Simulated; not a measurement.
Single-point calculation, with input and output: Zr$_{16}$CuO$_{32}$ (charge +1) (part 2 of 3)

Continued. System: Zr$_{16}$CuO$_{32}$ (defect cell, 49 atoms in the cell, total charge +1). Method: DFT PBE, scalar-relativistic, plane waves, PAW, spin-polarised; cutoff 420 eV, 2×2×1 k-mesh, Gaussian smearing of 0.05 eV, collinear spins. The structure derives from a Materials Project entry.

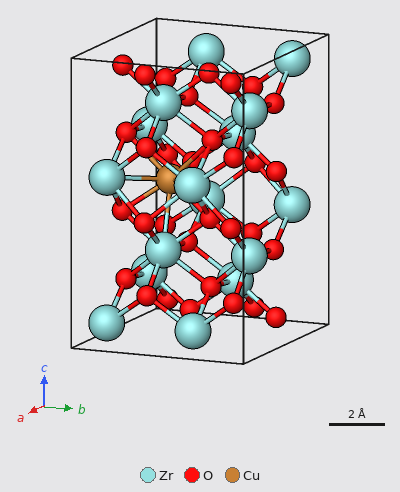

*The structure as given in the input (ball-and-stick view of the cell of the calculation, seen slightly off an axis).*

Output, continued
```
--- Forces (eV/Å), atoms counted from 1 ---
  atom   1  Zr     0.17413421    -0.03421047    -0.06972477
  atom   2  Zr     1.09736366    -1.30166296     0.15252635
  atom   3  Zr     0.17768341     0.03245829    -0.07879455
  atom   4  Zr     1.12906417     1.36086524     0.16857492
  atom   5  Zr    -0.11424872    -0.04907774    -0.32561596
  atom   6  Zr    -0.37741310    -0.16516170     0.42031356
  atom   7  Zr    -0.11599035     0.04814722    -0.32296558
  atom   8  Zr    -0.38097918     0.16599214     0.42124624
  atom   9  Zr     0.09772453    -0.01115227    -1.73295247
  atom  10  Zr    -0.30963690    -0.00285269     1.17977508
  atom  11  Zr    -0.24234705    -0.00451463    -0.99481222
  atom  12  Zr    -0.20336432    -0.00065695     0.97790352
  atom  13  Zr     0.41807597     0.00467277    -0.46105173
  atom  14  Zr     0.06011663    -0.00279568     0.29454847
  atom  15  Zr     0.24919704    -0.00407993    -0.36237573
  atom  16  Zr    -0.00926495    -0.00422418     0.25211623
  atom  17  O     -0.04146198     0.01049326    -0.00533968
  atom  18  O     -0.50723183     0.08604044     0.08160163
  atom  19  O     -0.04555466    -0.00815165    -0.00426261
  atom  20  O     -0.51108872    -0.10094561     0.08640251
  atom  21  O      0.03594835    -0.00587475     0.06390396
  atom  22  O      0.15039875     0.00423047    -0.10309219
  atom  23  O      0.02044198    -0.00051705     0.03860563
  atom  24  O      0.02428122     0.00185685    -0.05337901
  atom  25  O     -0.20217526     0.00092536     0.29965392
  atom  26  O     -0.64807787    -0.00412566    -1.20855308
  atom  27  O     -0.17443918     0.00316437     0.29061984
  atom  28  O      0.04178300    -0.00932789    -0.36163394
  atom  29  O      0.13307022    -0.02601716     0.34777655
  atom  30  O      0.51198620     0.59356958    -0.75816805
  atom  31  O      0.13040237     0.02829894     0.34730700
  atom  32  O      0.50312129    -0.61575413    -0.79339545
  atom  33  O      0.17811205    -0.00680874     0.28135493
  atom  34  O      0.19203400    -0.00059289    -0.18543376
  atom  35  O      0.17792458     0.00405171     0.17506481
  atom  36  O      0.26556276     0.00543391    -0.19000564
  atom  37  O     -0.06912603     0.06513765     0.24614991
  atom  38  O      0.03650626     0.03484534    -0.22244710
  atom  39  O     -0.06661201    -0.06400702     0.24701507
  atom  40  O      0.03668020    -0.03617910    -0.22552188
  atom  41  O      0.25393082     1.29596889     1.07379048
  atom  42  O     -0.03527610    -0.04006164    -0.30511122
  atom  43  O      0.23519297    -1.26428183     1.09168701
  atom  44  O     -0.04271036     0.04162887    -0.29149826
  atom  45  O     -1.15129411    -0.00094770     0.70886337
  atom  46  O     -0.14164659     0.00160132    -0.15857352
  atom  47  O     -0.28070007     0.00815462     0.20046054
  atom  48  O     -0.18225949    -0.00175283    -0.11948131
  atom  49  Cu    -0.47794187    -0.03180174    -0.11308620
  max |Σ_I F_I| component: 1.04e-4 eV/Å
--- Band table (eV; the first three rows and the last of 8) ---
  k-point 0 ↑: bands = ["-100.0226", "-57.5676", "-57.4229", "-57.3334", "-37.2290", "-37.2011", "-36.9706", "-36.9252", "-36.9099", "-36.8939", "-36.8676", "-36.8610", "-36.8369", "-36.7783", "-36.6806", "-36.6643", "-36.6484", "-36.6437", "-36.6392", "-36.5977", "-15.7527", "-15.6724", "-15.6196", "-15.5886", "-15.5766", "-15.5402", "-15.4521", "-15.4339", "-15.4196", "-15.3686", "-15.3369", "-15.3310", "-15.2780", "-15.2760", "-15.2195", "-15.2118", "-15.1954", "-15.1575", "-15.1452", "-15.1187",
      "-15.0890", "-15.0576", "-15.0057", "-15.0019", "-14.9824", "-14.9687", "-14.9651", "-14.9442", "-14.9359", "-14.9146", "-14.8889", "-14.8628", "-14.8575", "-14.8255", "-14.8047", "-14.7695", "-14.7679", "-14.7573", "-14.7437", "-14.7335", "-14.7259", "-14.7066", "-14.6936", "-14.6542", "-14.6379", "-14.6256", "-14.6012", "-14.5493", "-7.1189", "-6.6296", "-6.4003", "-6.3295", "-6.2715", "-6.1674", "-6.1117", "-6.0838", "-5.9453", "-5.9036", "-5.8092", "-5.8088",
      "-5.7519", "-5.6648", "-5.6334", "-5.5382", "-5.5049", "-5.4343", "-5.3777", "-5.3724", "-5.3244", "-5.2083", "-5.1982", "-5.1473", "-5.0604", "-5.0539", "-5.0436", "-4.9710", "-4.9481", "-4.8937", "-4.8437", "-4.7821", "4.9692", "5.4181", "5.6461", "5.7357", "5.9448", "6.0313", "6.1185", "6.1673", "6.1697", "6.2304", "6.2627", "6.3246", "6.3734", "6.3797", "6.4621", "6.6159", "6.6257", "6.6506", "6.7353", "6.9030",
      "6.9385", "6.9558", "6.9630", "7.0055", "7.0406", "7.0437", "7.0954", "7.1043", "7.1203", "7.1291", "7.1549", "7.2951", "7.3341", "7.3623", "7.3903", "7.5496", "7.6342", "7.6867", "7.8404", "7.8783", "7.9111", "8.0137", "8.0486", "8.0655", "8.0990", "8.1443", "8.1547", "8.1871", "8.1928", "8.2752", "8.2893", "8.3602", "8.4376", "8.4446", "8.5212", "8.5299", "8.6055", "8.6191", "8.6968", "8.7999",
      "8.8145", "8.8444", "8.8631", "8.9317", "8.9465", "9.1254", "9.1794", "9.2176", "9.2212", "9.2662", "9.2777", "9.3842", "9.4275", "9.4618", "9.4961", "9.5214", "9.5407", "9.5437", "9.6041", "9.6711", "9.6907", "9.6978", "9.7610", "9.8348", "9.8510", "9.9181", "9.9543", "9.9682", "10.0199", "10.0409", "10.0655", "10.1059", "10.1409", "10.1567", "10.2176", "10.2444", "10.2697", "10.4044", "10.4167", "10.8801",
      "10.8947", "13.5519", "14.6070", "14.7444", "14.8244", "14.8524", "14.9773", "15.0561", "15.1024", "15.1878", "15.2476", "15.2548", "15.3751", "15.4055", "15.4078", "15.4792", "15.4880", "15.5298", "15.5448", "15.6098", "15.7293", "15.8056", "15.8147", "15.9126", "15.9343", "15.9783", "16.0634", "16.0739", "16.1171", "16.1727", "16.1871", "16.2322", "16.2894", "16.3131", "16.5624", "16.6385", "16.7191", "16.8701", "16.9184", "17.0835",
      "17.1035", "17.1443", "17.1633", "17.1677", "17.2141", "17.3321", "17.3579", "17.4828", "17.5481", "17.5750", "17.6436"]
  k-point 1 ↑: bands = ["-100.0226", "-57.5676", "-57.4229", "-57.3334", "-37.2194", "-37.2107", "-36.9663", "-36.9295", "-36.9045", "-36.8913", "-36.8714", "-36.8566", "-36.8445", "-36.7795", "-36.6690", "-36.6595", "-36.6521", "-36.6514", "-36.6432", "-36.5988", "-15.5866", "-15.5599", "-15.5461", "-15.5369", "-15.5221", "-15.4782", "-15.3778", "-15.3645", "-15.3532", "-15.3306", "-15.2950", "-15.2843", "-15.2653", "-15.2445", "-15.2303", "-15.2248", "-15.2082", "-15.1995", "-15.1819", "-15.1660",
      "-15.1493", "-15.1294", "-15.0512", "-15.0347", "-15.0265", "-15.0065", "-15.0034", "-14.9910", "-14.9757", "-14.9626", "-14.9404", "-14.9037", "-14.8572", "-14.8478", "-14.8387", "-14.8257", "-14.7625", "-14.7591", "-14.7512", "-14.7310", "-14.7288", "-14.7243", "-14.6964", "-14.6908", "-14.6745", "-14.6562", "-14.6385", "-14.6209", "-6.7936", "-6.5178", "-6.3672", "-6.2501", "-6.1519", "-6.0830", "-6.0564", "-6.0009", "-5.9197", "-5.7771", "-5.7623", "-5.6577",
      "-5.6148", "-5.5423", "-5.5255", "-5.5176", "-5.4848", "-5.4374", "-5.3909", "-5.3886", "-5.3408", "-5.3180", "-5.2981", "-5.2701", "-5.2391", "-5.1963", "-5.1830", "-5.1273", "-5.0801", "-5.0472", "-4.9669", "-4.9442", "5.2470", "5.8992", "5.9747", "6.0102", "6.0240", "6.0864", "6.0894", "6.1440", "6.1950", "6.2625", "6.2729", "6.2896", "6.3535", "6.5041", "6.5094", "6.5998", "6.6287", "6.6955", "6.7484", "6.7719",
      "6.7785", "6.8231", "6.8593", "6.9160", "6.9199", "6.9867", "7.0039", "7.0843", "7.0991", "7.3071", "7.3206", "7.3395", "7.3920", "7.4353", "7.4667", "7.5630", "7.6300", "7.6942", "7.7261", "7.7704", "7.7884", "7.7974", "7.8307", "7.8607", "7.8845", "7.9344", "8.1496", "8.1753", "8.1939", "8.2356", "8.3381", "8.3465", "8.4075", "8.4966", "8.5610", "8.5802", "8.6287", "8.6494", "8.6679", "8.7549",
      "8.8052", "8.8344", "8.8856", "8.9497", "9.0351", "9.0615", "9.1455", "9.2195", "9.2733", "9.2885", "9.3131", "9.3381", "9.3882", "9.4269", "9.4849", "9.4894", "9.5528", "9.5871", "9.6139", "9.6249", "9.6436", "9.6704", "9.7346", "9.7398", "9.8259", "9.8581", "9.9025", "9.9669", "9.9822", "9.9937", "10.0093", "10.0536", "10.0879", "10.1090", "10.1538", "10.2021", "10.2774", "10.3307", "10.3554", "10.8637",
      "10.9350", "13.3294", "14.5726", "14.6630", "14.7168", "14.7692", "14.7945", "14.9637", "15.0094", "15.0740", "15.1614", "15.2201", "15.2540", "15.2795", "15.3045", "15.3439", "15.3909", "15.4908", "15.6861", "15.7111", "15.7408", "15.8120", "15.8844", "16.0300", "16.0800", "16.0984", "16.1180", "16.1360", "16.1535", "16.2651", "16.3511", "16.4406", "16.5094", "16.5168", "16.5625", "16.7515", "16.7921", "16.8776", "16.9306", "16.9541",
      "17.0427", "17.0700", "17.1625", "17.1705", "17.3689", "17.4442", "17.4865", "17.5037", "17.5291", "17.6443", "17.7607"]
  k-point 2 ↑: bands = ["-100.0226", "-57.5676", "-57.4229", "-57.3334", "-37.2289", "-37.2011", "-36.9705", "-36.9251", "-36.9100", "-36.8938", "-36.8675", "-36.8612", "-36.8369", "-36.7784", "-36.6799", "-36.6654", "-36.6480", "-36.6418", "-36.6411", "-36.5977", "-15.7483", "-15.6668", "-15.6165", "-15.5637", "-15.5505", "-15.5147", "-15.4621", "-15.4423", "-15.3954", "-15.3496", "-15.3455", "-15.3280", "-15.3082", "-15.2565", "-15.2331", "-15.2239", "-15.2196", "-15.1610", "-15.1560", "-15.1200",
      "-15.0785", "-15.0323", "-15.0128", "-15.0011", "-14.9947", "-14.9850", "-14.9762", "-14.9466", "-14.9379", "-14.9083", "-14.8899", "-14.8699", "-14.8617", "-14.8235", "-14.7990", "-14.7785", "-14.7718", "-14.7586", "-14.7492", "-14.7431", "-14.7315", "-14.7123", "-14.6945", "-14.6604", "-14.6387", "-14.6238", "-14.5987", "-14.5504", "-6.8915", "-6.7286", "-6.3575", "-6.2413", "-6.1843", "-6.1631", "-6.0760", "-6.0477", "-5.8951", "-5.8478", "-5.8348", "-5.7456",
      "-5.6995", "-5.6708", "-5.6545", "-5.6432", "-5.5904", "-5.5207", "-5.4782", "-5.3858", "-5.3577", "-5.2430", "-5.2147", "-5.1094", "-5.0888", "-5.0714", "-5.0179", "-5.0167", "-4.9784", "-4.9226", "-4.9192", "-4.8195", "5.2308", "5.7873", "5.9311", "5.9838", "6.0219", "6.0709", "6.1423", "6.1802", "6.2335", "6.3442", "6.3623", "6.4008", "6.4669", "6.5087", "6.5304", "6.5433", "6.5644", "6.5907", "6.6232", "6.6825",
      "6.7381", "6.7694", "6.7852", "6.8681", "6.8868", "7.0052", "7.0206", "7.0996", "7.1129", "7.1207", "7.1715", "7.1886", "7.2235", "7.2761", "7.3407", "7.5649", "7.7002", "7.7169", "7.8294", "7.9531", "7.9774", "8.0210", "8.1187", "8.1207", "8.1471", "8.1781", "8.1942", "8.2167", "8.2888", "8.3286", "8.3361", "8.3847", "8.3993", "8.4118", "8.5155", "8.5452", "8.6378", "8.6413", "8.6897", "8.7407",
      "8.7489", "8.8134", "8.8149", "8.8311", "8.8616", "8.9849", "8.9985", "9.0839", "9.1100", "9.1412", "9.2550", "9.3175", "9.3477", "9.3572", "9.4363", "9.4717", "9.5248", "9.5540", "9.5877", "9.6445", "9.7233", "9.7999", "9.8162", "9.8427", "9.8969", "9.9357", "9.9418", "9.9686", "10.0236", "10.0426", "10.0734", "10.1144", "10.1454", "10.1553", "10.1586", "10.1909", "10.2374", "10.2948", "10.3112", "10.8559",
      "10.9212", "13.6273", "14.8054", "14.8780", "15.0115", "15.0521", "15.0820", "15.0882", "15.2072", "15.2393", "15.2473", "15.3222", "15.3810", "15.4214", "15.4671", "15.4718", "15.5057", "15.5339", "15.5726", "15.5806", "15.7012", "15.7539", "15.7937", "15.8322", "15.8539", "15.9800", "16.0283", "16.0554", "16.1922", "16.2703", "16.2972", "16.3642", "16.6048", "16.6478", "16.7701", "16.7961", "16.8123", "16.9382", "16.9952", "17.0686",
      "17.0748", "17.1666", "17.1684", "17.2696", "17.3277", "17.3483", "17.4065", "17.4801", "17.4871", "17.5843", "17.8049"]
```

Timing: the run behind this (49 atoms in its input) took 4.6 min (wall time) on 4 threads of Arm Neoverse N1, with a peak memory of 3.1 GiB. The command was `dft run input.yaml --threads 4 --pin off --max-ram 10240MiB --backend cpu --events-out ev --progress --plain --runs-dir out`. The host was shared, so the time is rough. The program was a development build.
